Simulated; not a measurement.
Consider Si.

The calculation's input:

```
crystal:
  lattice:
    - [0.0, 2.71547, 2.71547]
    - [2.71547, 0.0, 2.71547]
    - [2.71547, 2.71547, 0.0]
  atoms:
    - { symbol: Si, position: [0.5, 0.5, 0.5] }
    - { symbol: Si, position: [0.75, 0.75, 0.75] }
basis:
  ecutwfc: 420
kpoints:
  mp_grid: { grid: [12, 12, 12] }
hamiltonian:
  xc: pbesol
scf:
  occupations: { method: gaussian, width: 0.02 }
output:
  forces: true
  stress: true
  eigenvalues: true
  write_density: true
  write_potential: true
  elf: true
  volumetric_format: npy
relax:
  adjacent_minimum: "off"
  f_tol: 0.005
  max_steps: 80
  cell: { stress_tol: 0.05 }
```

Command:

```sh
dft run input.yaml --threads 1 --pin off --max-ram 2560MiB --backend cpu --events-out ev --progress --plain --runs-dir out
```

Below, planes, directions and counts refer to the conventional cell (a = 5.43 Å, b = 5.43 Å, c = 5.43 Å, α = 90.00°, β = 90.00°, γ = 90.00°).

The fields are those of the run's last geometry, not of the input's.

Space group Fd-3m.

The calculation used DFT PBEsol, scalar-relativistic, plane waves, PAW.

> What can the converged valence pseudo-density and electron localisation function tell about the bonding?

Si–Si (2.35 Å): the density is about 0.56 e/Å³ at the midpoint; the ELF peaks at about 0.95 between the atoms; a shared electron pair.

> Metal or insulator at this level of theory?

It is gapped, with a Kohn–Sham gap of 0.46 eV at the computed k-points (the band edges may lie off the mesh, which would make the gap smaller).

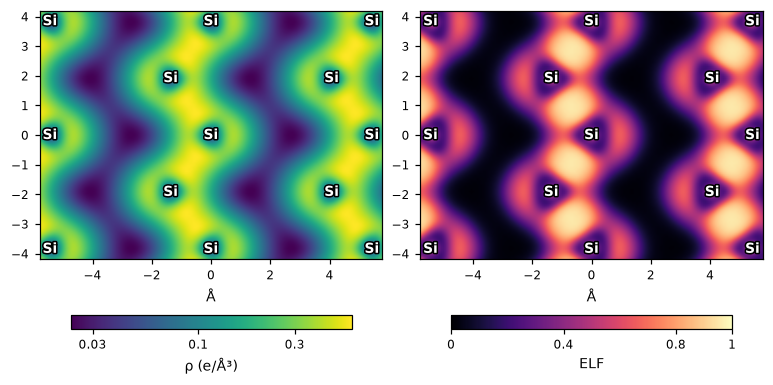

Computed valence pseudo-density and electron localisation function on the (110) plane of the conventional cell, in this order. 

In a PAW calculation such maps are meaningful between the atoms, not at the nuclei.

A run of the PBEsol cell relaxation behind this (2 atoms in its input) took 5 s of wall time on one thread of Intel Xeon Platinum 8259CL (Skylake/Cascade Lake), with a peak memory of 0.39 GiB. The host was shared with other jobs. The program was a development build.
